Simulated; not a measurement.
The calculation's input:

```
crystal:
  lattice:
    - [0.0, 2.7704250731, 2.7704250731]
    - [2.7704250731, 0.0, 2.7704250731]
    - [2.7704250731, 2.7704250731, 0.0]
  atoms:
    - { symbol: Si, position: [0.0, 0.0, 0.0] }
    - { symbol: Ge, position: [0.75, 0.75, 0.75] }
basis:
  ecutwfc: 420
kpoints:
  mp_grid: { grid: [12, 12, 12] }
  band_path: { path: [VBM, CBM], npoints: 2 }
hamiltonian:
  xc: pbesol
scf:
  occupations: { method: gaussian, width: 0.02 }
output:
  forces: true
  stress: true
  eigenvalues: true
  write_density: true
  write_potential: true
  elf: true
  volumetric_format: npy
```

Command:

```sh
dft run input.yaml --threads 1 --pin off --max-ram 3072MiB --backend cpu --events-out ev --progress --plain --runs-dir out
```

Below, planes, directions and counts refer to the conventional cell (a = 5.54 Å, b = 5.54 Å, c = 5.54 Å, α = 90.00°, β = 90.00°, γ = 90.00°).

Space group F-43m; a structure from a database of computed crystals, not necessarily the ambient phase.

Method: DFT PBEsol, scalar-relativistic, plane waves, PAW.

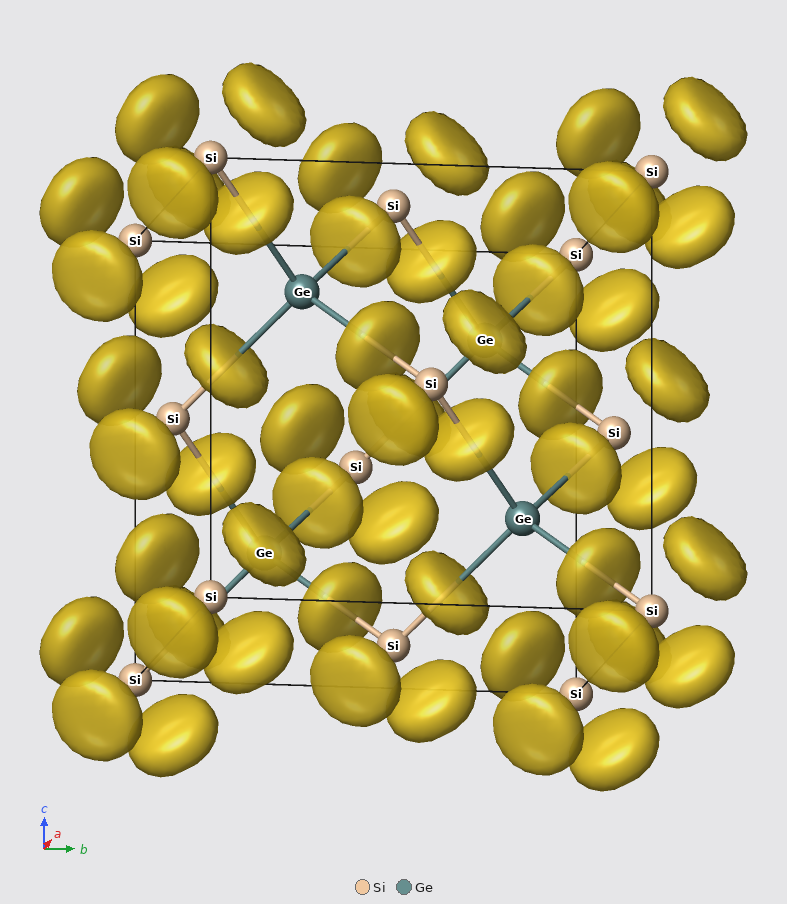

SiGe. Isosurface of the ELF at 0.8 (yellow), seen at an oblique angle. Core shells and regions of very low density are left out. Sticks mark near contacts.

Core electrons are frozen (PAW), and the valence fields are smoothed inside the atomic spheres.

Question: What do the ELF domains correspond to?

Answer: The surface consists of 16 regions between bonded Ge–Si atoms (shared pairs), counted in one cell of 8 atoms. Any copies at cell faces, edges or corners count once. Along the contacts the grid gives the following. Si–Ge (2.40 Å): the ELF peaks at about 0.90 between the atoms, as expected for localised, covalent bonding.

Question: Does the calculation make it a metal, or give it a gap?

Answer: It is gapped, with a Kohn–Sham gap of 0.46 eV on the k-point mesh (the band edges may lie off the mesh, which would make the gap smaller).

Time and hardware: the PBEsol single point behind this (2 atoms in its input) took 8.3 s on one thread (processor not recorded). The program was a development build.
